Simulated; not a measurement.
Run report: TiGa15O24, geometry relaxation (part 4 of 4)

The same run, continued: TiGa15O24 (defect cell, 40 atoms in the cell); DFT PBE, scalar-relativistic, plane waves, PAW, spin-polarised; cutoff 420 eV, 2×2×2 k-mesh, Gaussian smearing of 0.02 eV, collinear spins. The structure derives from a Materials Project entry. It belongs to a series of runs on one base structure; here: Ti_Ga, charge +0, atoms relaxed at the host's cell.

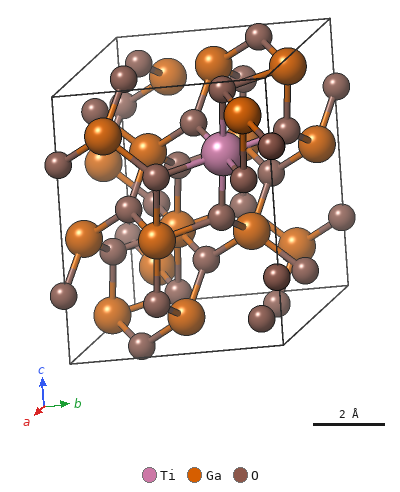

Fig. 1: The geometry at step 5 of the log (ball-and-stick view of the cell of the calculation, seen slightly off an axis).

Trajectory as extended XYZ (Å, eV, eV/Å), 2 of the 5 frames kept, from step=1 to step=5
```
40
Lattice="-4.8291 -1.5416 -5.7152 -6.2271 4.6249 -0.0062 1.3980 6.1665 -5.7089" Properties=species:S:1:pos:R:3:forces:R:3 step=1 energy=-72879.32947
Ti   -6.3639    6.1665   -7.5107    0.1157   0.0065   0.1426
Ga   -6.3639    3.0833   -7.5107   -0.0275  -0.4190  -0.1261
Ga   -1.5348    1.5416   -1.7956    0.0037   0.0013   0.0004
Ga   -6.3639    9.2498   -7.5107    0.0446   0.4219  -0.1269
Ga   -3.2943    0.0000   -3.9196    0.0506   0.0167  -0.0262
Ga   -8.1234    7.7082   -9.6347   -0.0772   0.2162  -0.2257
Ga   -3.2943    6.1665   -3.9196   -0.0524  -0.1944  -0.1363
Ga   -3.2943    3.0833   -3.9196    0.0084  -0.0366   0.0459
Ga   -6.2360    4.6249   -4.5444   -0.0662  -0.1100   0.3679
Ga   -6.2360    1.5416   -4.5444    0.0170   0.0350  -0.1436
Ga   -4.8380    4.6249  -10.2533    0.0082  -0.0056  -0.1427
Ga   -6.2360    7.7082   -4.5444   -0.0762   0.0773   0.3511
Ga   -3.4222    1.5416   -6.8859   -0.2465  -0.0642   0.1353
Ga   -4.8201    4.6249   -1.1770   -0.0080   0.0018   0.0280
Ga   -3.4222    7.7082   -6.8859    0.3721   0.3515   0.0009
Ga   -3.4222    4.6249   -6.8859    0.3236  -0.2828   0.0700
O    -4.4207    6.1665   -7.1805   -0.2394  -0.0079  -0.0694
O    -4.4207    3.0833   -7.1805   -0.0189   0.1180  -0.0072
O    -5.8187    6.1665   -1.4716    0.0336   0.0356  -0.0180
O    -5.8187    3.0833   -1.4716   -0.0766  -0.1573   0.0110
O    -3.8395    6.1665   -9.9587   -0.0052  -0.0038   0.0898
O    -3.8395    3.0833   -9.9587    0.0247  -0.0611  -0.0001
O    -5.2374    6.1665   -4.2498    0.0389   0.0297  -0.0981
O    -5.2374    3.0833   -4.2498   -0.0138   0.0470  -0.0338
O    -7.6014    4.6249   -3.2301    0.0137   0.0101  -0.0313
O    -6.2034    7.7082   -8.9391    0.0123   0.1734  -0.0156
O    -6.2034    4.6249   -8.9391    0.0453  -0.1888  -0.0269
O    -1.3743    3.0833   -3.2239    0.0191   0.0033  -0.0489
O    -8.2839    6.1665   -8.2064   -0.0888   0.0197  -0.0142
O    -3.4548    4.6249   -2.4912    0.0316   0.1086  -0.0322
O    -3.4548    1.5416   -2.4912   -0.0995  -0.0429   0.0223
O    -2.0568    4.6249   -8.2002   -0.0780  -0.0861   0.0415
O    -2.9454    7.7082   -5.0897   -0.0435  -0.0623   0.0672
O    -2.9454    4.6249   -5.0897   -0.0311   0.0723  -0.1044
O    -2.9454    1.5416   -5.0897    0.0554   0.0205  -0.0554
O    -9.1725    3.0833   -5.0959    0.0166  -0.0168   0.0318
O    -0.4857    6.1665   -6.3344   -0.0245  -0.0290   0.0423
O    -6.7128    7.7082   -6.3406    0.0170  -0.0408   0.0129
O    -6.7128    4.6249   -6.3406    0.0310   0.0239  -0.0071
O    -6.7128    1.5416   -6.3406   -0.0099   0.0191   0.0295
40
Lattice="-4.8291 -1.5416 -5.7152 -6.2271 4.6249 -0.0062 1.3980 6.1665 -5.7089" Properties=species:S:1:pos:R:3:forces:R:3 step=5 energy=-72879.37859
Ti   -6.3555    6.1677   -7.4816   -0.0013  -0.0013   0.0133
Ga   -6.3685    3.0590   -7.5239    0.0041  -0.0086  -0.0002
Ga   -1.5433    1.5391   -1.7933    0.0001  -0.0005   0.0097
Ga   -6.3599    9.2737   -7.5230    0.0065   0.0093  -0.0032
Ga   -3.3012    0.0042   -3.9285   -0.0064   0.0078  -0.0028
Ga   -8.1200    7.7220   -9.6467   -0.0051  -0.0049   0.0001
Ga   -3.2913    6.1550   -3.9260   -0.0053   0.0040   0.0014
Ga   -3.2978    3.0794   -3.9264   -0.0018  -0.0055  -0.0053
Ga   -6.2364    4.6210   -4.5197    0.0032  -0.0012  -0.0056
Ga   -6.2433    1.5434   -4.5482   -0.0015   0.0030  -0.0010
Ga   -4.8428    4.6229  -10.2570   -0.0044  -0.0010  -0.0012
Ga   -6.2319    7.7137   -4.5183    0.0026  -0.0011  -0.0055
Ga   -3.4403    1.5385   -6.8863    0.0044   0.0003  -0.0022
Ga   -4.8216    4.6266   -1.1813   -0.0028  -0.0015  -0.0002
Ga   -3.3960    7.7227   -6.8793   -0.0016  -0.0095   0.0025
Ga   -3.4051    4.6110   -6.8910   -0.0052   0.0108  -0.0009
O    -4.4172    6.1699   -7.1815    0.0068  -0.0052  -0.0017
O    -4.4278    3.0845   -7.1839   -0.0076  -0.0001   0.0030
O    -5.8290    6.1635   -1.4769   -0.0035  -0.0017  -0.0040
O    -5.8188    3.0800   -1.4659   -0.0063   0.0072   0.0022
O    -3.8484    6.1675   -9.9508    0.0066  -0.0008  -0.0033
O    -3.8322    3.0868   -9.9606   -0.0033  -0.0012   0.0006
O    -5.2314    6.1665   -4.2608   -0.0008   0.0014  -0.0027
O    -5.2361    3.0807   -4.2535   -0.0039   0.0006  -0.0001
O    -7.6070    4.6332   -3.2256    0.0021  -0.0092   0.0032
O    -6.2053    7.7363   -8.9378    0.0055  -0.0115  -0.0083
O    -6.2029    4.5965   -8.9381    0.0072   0.0116  -0.0086
O    -1.3798    3.0751   -3.2217    0.0004   0.0102   0.0010
O    -8.2845    6.1673   -8.1982   -0.0100   0.0003  -0.0050
O    -3.4588    4.6289   -2.4980    0.0049  -0.0005  -0.0028
O    -3.4589    1.5396   -2.4994    0.0023  -0.0017  -0.0005
O    -2.0585    4.6215   -8.2072    0.0039   0.0004  -0.0025
O    -2.9391    7.7063   -5.0805   -0.0009   0.0021   0.0039
O    -2.9436    4.6204   -5.0986    0.0037  -0.0008   0.0071
O    -2.9400    1.5414   -5.0965    0.0023   0.0015   0.0009
O    -9.1680    3.0933   -5.1028    0.0059  -0.0022   0.0049
O    -0.5019    6.1682   -6.3331   -0.0001  -0.0057   0.0003
O    -6.6959    7.7122   -6.3307    0.0003  -0.0106   0.0090
O    -6.6950    4.6206   -6.3330   -0.0002   0.0115   0.0071
O    -6.7287    1.5360   -6.3407   -0.0007   0.0046  -0.0027
```

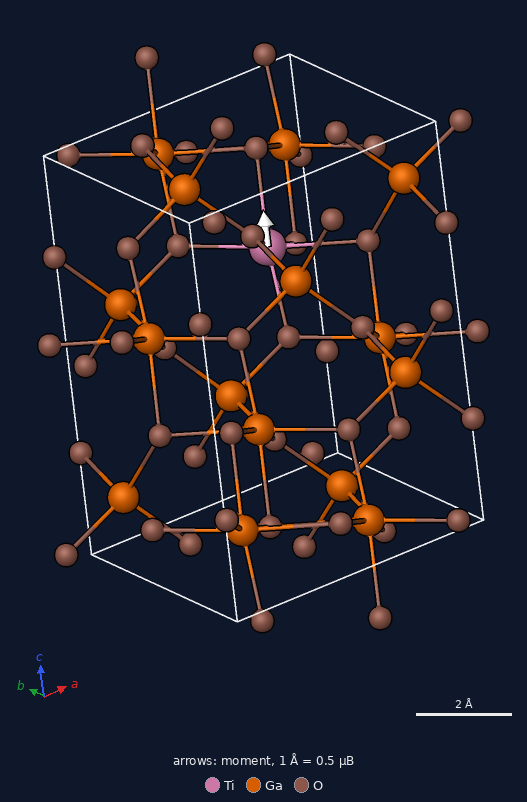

Fig. 2: Magnetic moments of the sites as white arrows (ball-and-stick view of the cell of the calculation, seen slightly off an axis; bonded neighbours outside the cell are drawn too); small moments hardly show. The run is collinear, so the axis drawn is arbitrary. Site moments: Ti1 (0.41 μB). They are counted near the atoms and needn't add up to the moment of the cell. Atoms are counted from 1 in the order of the input.

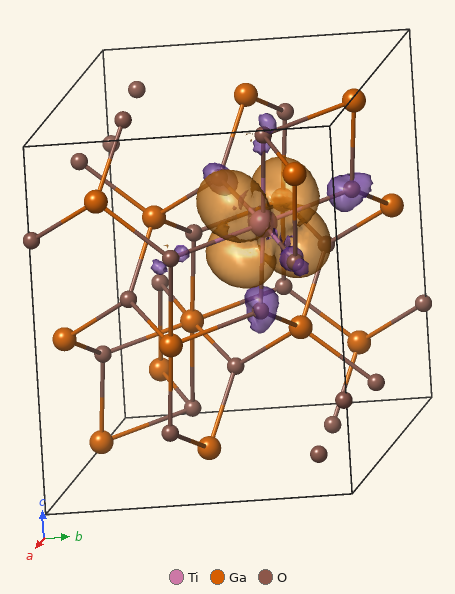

Fig. 3: Isosurfaces of the magnetisation density (up minus down) at +0.01 (orange) and −0.01 e/Å³ (purple), seen slightly off an axis. Sticks mark near contacts. The outline is the calculation cell. The largest spin moments sit on Ti: +0.4 μB in one cell of 40 atoms: a single local moment. The cell of the calculation (40 atoms) carries 0.5 μB net. In a PAW calculation such maps are meaningful between the atoms, not at the nuclei.

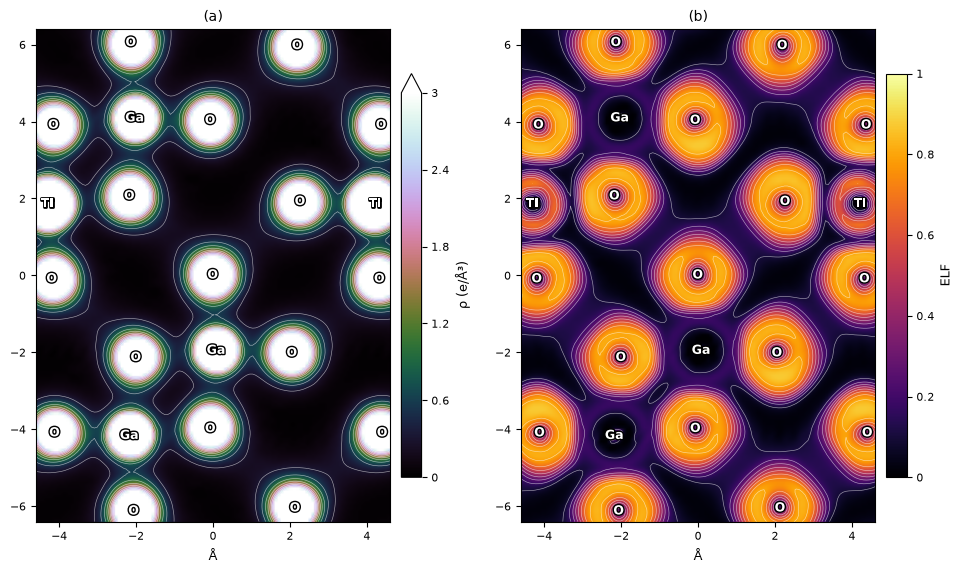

Fig. 4: (a) valence pseudo-density; (b) electron localisation function on the (11̄0) plane of the calculation cell. Ti–O (1.96 Å): ρ is about 0.68 e/Å³ halfway; the ELF is about 0.20 at the midpoint; a polar contact without a shared pair, in a metal. Ga–O (1.96 Å): the density is about 0.67 e/Å³ at the midpoint; the ELF is about 0.35 at the midpoint; a polar contact without a shared pair, in a metal. Ga–O (2.04 Å): ρ is about 0.54 e/Å³ halfway; the ELF is about 0.30 at the midpoint (no shared pair; the contact is polar). Ti–O (2.06 Å): the density is about 0.56 e/Å³ at the midpoint; the ELF is about 0.20 at the midpoint; a polar contact without a shared pair, in a metal. Ga–O (2.10 Å): ρ at the midpoint is about 0.47 e/Å³; the ELF is about 0.25 at the midpoint (a polar contact without a shared pair, in a metal). Away from the nuclei the density in this plane falls to 0.02 e/Å³ at its lowest. The strong features right at Ti lie inside the PAW spheres (semicore, d or f shells) and say nothing about bonding.

This output came from the following input.

Input
```yaml
crystal:
  lattice:
    - [-4.8290928131, -1.5416333309, -5.7151521872]
    - [-6.2270641294, 4.6248999927, -0.0062291728]
    - [1.3979713164, 6.1665333236, -5.7089230144]
  atoms:
    - { symbol: Ti, position: [0.6509655917, 0.6660406981, 0.6632108743], spin: 0.143 }
    - { symbol: Ga, position: [0.9009655917, 0.4160406981, 0.4132108743] }
    - { symbol: Ga, position: [0.1509655917, 0.1660406981, 0.1632108743] }
    - { symbol: Ga, position: [0.4009655917, 0.9160406981, 0.9132108743] }
    - { symbol: Ga, position: [0.5990344083, 0.0839593019, 0.0867891257] }
    - { symbol: Ga, position: [0.8490344083, 0.8339593019, 0.8367891257] }
    - { symbol: Ga, position: [0.0990344083, 0.5839593019, 0.5867891257] }
    - { symbol: Ga, position: [0.3490344083, 0.3339593019, 0.3367891257] }
    - { symbol: Ga, position: [0.4648084135, 0.7150436827, 0.3299193413] }
    - { symbol: Ga, position: [0.7148084135, 0.4650436827, 0.0799193413] }
    - { symbol: Ga, position: [0.9648084135, 0.2150436827, 0.8299193413] }
    - { symbol: Ga, position: [0.2148084135, 0.9650436827, 0.5799193413] }
    - { symbol: Ga, position: [0.7851915865, 0.0349563173, 0.4200806587] }
    - { symbol: Ga, position: [0.0351915865, 0.7849563173, 0.1700806587] }
    - { symbol: Ga, position: [0.2851915865, 0.5349563173, 0.9200806587] }
    - { symbol: Ga, position: [0.5351915865, 0.2849563173, 0.6700806587] }
    - { symbol: O, position: [0.5003632182, 0.4916869247, 0.756325611], spin: 0.143 }
    - { symbol: O, position: [0.7503632182, 0.2416869247, 0.506325611] }
    - { symbol: O, position: [0.0003632182, 0.9916869247, 0.256325611] }
    - { symbol: O, position: [0.2503632182, 0.7416869247, 0.006325611] }
    - { symbol: O, position: [0.7496367818, 0.2583130753, 0.993674389] }
    - { symbol: O, position: [0.9996367818, 0.0083130753, 0.743674389] }
    - { symbol: O, position: [0.2496367818, 0.7583130753, 0.493674389] }
    - { symbol: O, position: [0.4996367818, 0.5083130753, 0.243674389] }
    - { symbol: O, position: [0.412440261, 0.9349517818, 0.1518962289] }
    - { symbol: O, position: [0.662440261, 0.6849517818, 0.9018962289], spin: 0.143 }
    - { symbol: O, position: [0.912440261, 0.4349517818, 0.6518962289], spin: 0.143 }
    - { symbol: O, position: [0.162440261, 0.1849517818, 0.4018962289] }
    - { symbol: O, position: [0.837559739, 0.8150482182, 0.5981037711], spin: 0.143 }
    - { symbol: O, position: [0.087559739, 0.5650482182, 0.3481037711] }
    - { symbol: O, position: [0.337559739, 0.3150482182, 0.0981037711] }
    - { symbol: O, position: [0.587559739, 0.0650482182, 0.8481037711] }
    - { symbol: O, position: [0.0727681825, 0.6002148098, 0.8180309383] }
    - { symbol: O, position: [0.3227681825, 0.3502148098, 0.5680309383] }
    - { symbol: O, position: [0.5727681825, 0.1002148098, 0.3180309383] }
    - { symbol: O, position: [0.8227681825, 0.8502148098, 0.0680309383] }
    - { symbol: O, position: [0.1772318175, 0.1497851902, 0.9319690617] }
    - { symbol: O, position: [0.4272318175, 0.8997851902, 0.6819690617], spin: 0.143 }
    - { symbol: O, position: [0.6772318175, 0.6497851902, 0.4319690617], spin: 0.143 }
    - { symbol: O, position: [0.9272318175, 0.3997851902, 0.1819690617] }
  host:
    lattice:
      - [6.2270641294, -1.5416333309, 0.0062291728]
      - [6.2270641294, 1.5416333309, 0.0062291728]
      - [-1.3979713164, 0.0, 5.7089230144]
    atoms:
      - { symbol: Ga, position: [0.3414968551, 0.3414968551, 0.685823534] }
      - { symbol: Ga, position: [0.6585031449, 0.6585031449, 0.314176466] }
      - { symbol: Ga, position: [0.9100739519, 0.9100739519, 0.2052722452] }
      - { symbol: Ga, position: [0.0899260481, 0.0899260481, 0.7947277548] }
      - { symbol: O, position: [0.5039749286, 0.5039749286, 0.7433111707] }
      - { symbol: O, position: [0.4960250714, 0.4960250714, 0.2566888293] }
      - { symbol: O, position: [0.8263039786, 0.8263039786, 0.4356635101] }
      - { symbol: O, position: [0.1736960214, 0.1736960214, 0.5643364899] }
      - { symbol: O, position: [0.1635085038, 0.1635085038, 0.1092008792] }
      - { symbol: O, position: [0.8364914962, 0.8364914962, 0.8907991208] }
basis:
  ecutwfc: 420
  xc_grid: 2
kpoints:
  mp_grid: { grid: [2, 2, 2], shift: [0.5, 0.5, 0.5] }
hamiltonian:
  xc: pbe
scf:
  occupations: { method: gaussian, width: 0.02 }
  lower_state_search: "off"
output:
  forces: true
  stress: false
  eigenvalues: true
  populations: true
  charged_corrections:
    defect_position: [0.65096559, 0.6660407, 0.66321087]
    epsilon:
      - [11.4967, 0.0, -0.5625]
      - [0.0, 11.6406, 0.0]
      - [-0.5625, 0.0, 13.7955]
  write_density: true
  write_potential: true
  elf: true
  volumetric_format: npy
magnetization:
  spin_polarized: true
relax:
  adjacent_minimum: "off"
  f_tol: 0.03
  max_steps: 40
```

Launch command:
```bash
dft run input.yaml --threads 8 --pin off --max-ram 16384MiB --backend cpu --events-out ev --progress --plain --runs-dir out
```

Summary

- outcome: converged
- electrons treated: 351
- free energy: −72879.3786 eV
- Fermi energy: 10.733 eV
- gap on the k-point mesh: none (metallic)
- net moment of the cell: 0.53 μB
- integrated absolute moment: 0.74 μB
- final volume: 438.55 Å³
- largest force (length of the vector) at the end: 0.016 eV/Å
- hardware: 8 threads of Arm Neoverse V1, 24 GiB of memory available, shared host
- wall time: 3.1 min (CPU time 24 min)
- peak memory: 3.6 GiB
